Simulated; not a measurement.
System: HgTe.

Input file:

```
crystal:
  lattice:
    - [4.6554375016, 0.0, 0.0]
    - [-2.3277187508, 4.0317271421, 0.0]
    - [0.0, 0.0, 10.42318864]
  atoms:
    - { symbol: Hg, position: [0.68385847, 0.0, 0.3333333333] }
    - { symbol: Hg, position: [0.0, 0.68385847, 0.6666666667] }
    - { symbol: Hg, position: [0.31614153, 0.31614153, 0.0] }
    - { symbol: Te, position: [0.51442905, 0.0, 0.8333333333] }
    - { symbol: Te, position: [0.0, 0.51442905, 0.1666666667] }
    - { symbol: Te, position: [0.48557095, 0.48557095, 0.5] }
hamiltonian:
  xc: lda
  pseudopotentials: { kind: paw }
kpoints:
  mp_grid: { grid: [7, 7, 3] }
  band_path:
    path:
      - [[0.0, 0.0, 0.0], [0.5, 0.0, 0.0], [0.3333333333, 0.3333333333, 0.0], [0.0, 0.0, 0.0], [0.0, 0.0, 0.5], [0.5, 0.0, 0.5], [0.3333333333, 0.3333333333, 0.5], [0.0, 0.0, 0.5]]
      - [[0.5, 0.0, 0.5], [0.5, 0.0, 0.0]]
      - [[0.3333333333, 0.3333333333, 0.0], [0.3333333333, 0.3333333333, 0.5]]
    npoints: 14
scf:
  occupations: { method: fermi_dirac, width: 0.05 }
  n_extra_bands: 15
output:
  forces: true
  stress: true
  eigenvalues: true
  fatbands: true
  write_density: true
  write_potential: true
  elf: true
  volumetric_format: npy
```

Launched as:

```sh
dft run input.yaml --threads 2 --pin off --max-ram 5632MiB --backend cpu --events-out ev --progress --plain --runs-dir out
```

Below, planes, directions and counts refer to the conventional cell (a = 4.66 Å, b = 4.66 Å, c = 10.42 Å, α = 90.00°, β = 90.00°, γ = 120.00°).

Space group P3₁21; a cell that goes back to a database of computed crystals (as listed there, or changed since), not necessarily the ambient phase; computed pressure about −3 GPa in this cell.

All numbers below come from Kohn-Sham DFT of a periodic cell, LDA, built-in PAW.

**What will maps of the valence pseudo-density and electron localisation function show?**

Hg–Te (2.72 Å): ρ is about 0.44 e/Å³ halfway; the ELF is about 0.50 at the midpoint and 0.30 at its lowest between the atoms (no localised pair shows between them).

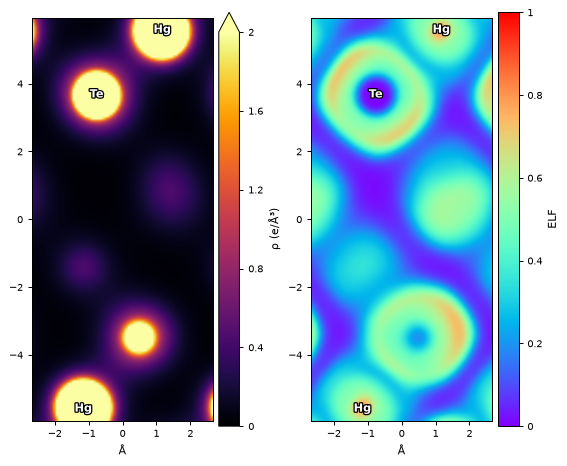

Computed valence pseudo-density and electron localisation function on the (101) plane of the conventional cell, in this order. Atoms just off the plane (Te, 0.6 Å away) can leave unmarked features too.

The density is the valence pseudo-density of a PAW calculation; it isn't the true density close to the nuclei.
